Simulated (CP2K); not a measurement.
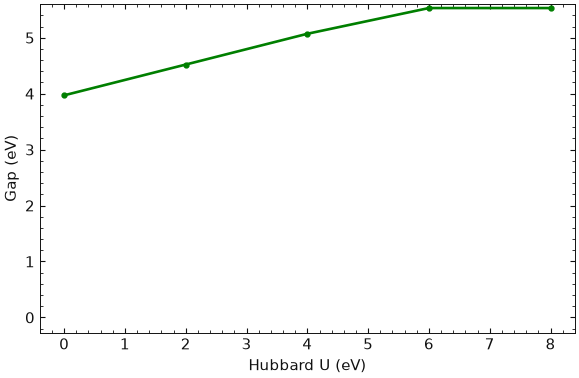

Band gap on the k mesh against U.

System: fluorite-type HfO₂, space group Fm-3m, 3 atoms in the primitive cell; cubic a = 5.115 Å. A Hubbard U on Hf d is varied. Level of theory: PBE, GTH_POTENTIALS Hf GTH-PBE-q12, O GTH-PBE-q6; DZVP-MOLOPT-SR-GTH basis, no spin polarisation, no spin-orbit coupling, 7×7×7 k mesh in the self-consistent step; code CP2K.

> What does U do to the gap?

The gap goes from 3.97 eV at U = 0 eV to 5.53 eV at U = 8 eV. For each eV of U it grows by 0.27 eV at first and by 0.00 eV at the end.

| U (eV) | gap (eV) |
| --- | --- |
| 0 | 3.97 |
| 2 | 4.52 |
| 4 | 5.07 |
| 6 | 5.53 |
| 8 | 5.53 |

An odd mesh through Γ misses points on the zone boundary, where band edges often lie. The basis of atomic orbitals isn't converged, which shifts gaps and empty levels. Spin-orbit coupling is left out, which matters for Hf. The usual form of HfO2 is monoclinic (baddeleyite). LDA, GGA and most meta-GGA functionals understate gaps. The size of a U depends on the program's projectors, so values don't carry over to other programs.

Cost: 5 timed runs behind this (inputs of 3 atoms) took 62 to 64 s of wall time each (median 64 s), on one thread of Arm Neoverse V1. Launch command: `OMP_NUM_THREADS=1 cp2k.psmp -i hfo2_pdos.inp -o hfo2_pdos.out`. The hosts were shared with other jobs, which can slow a run.
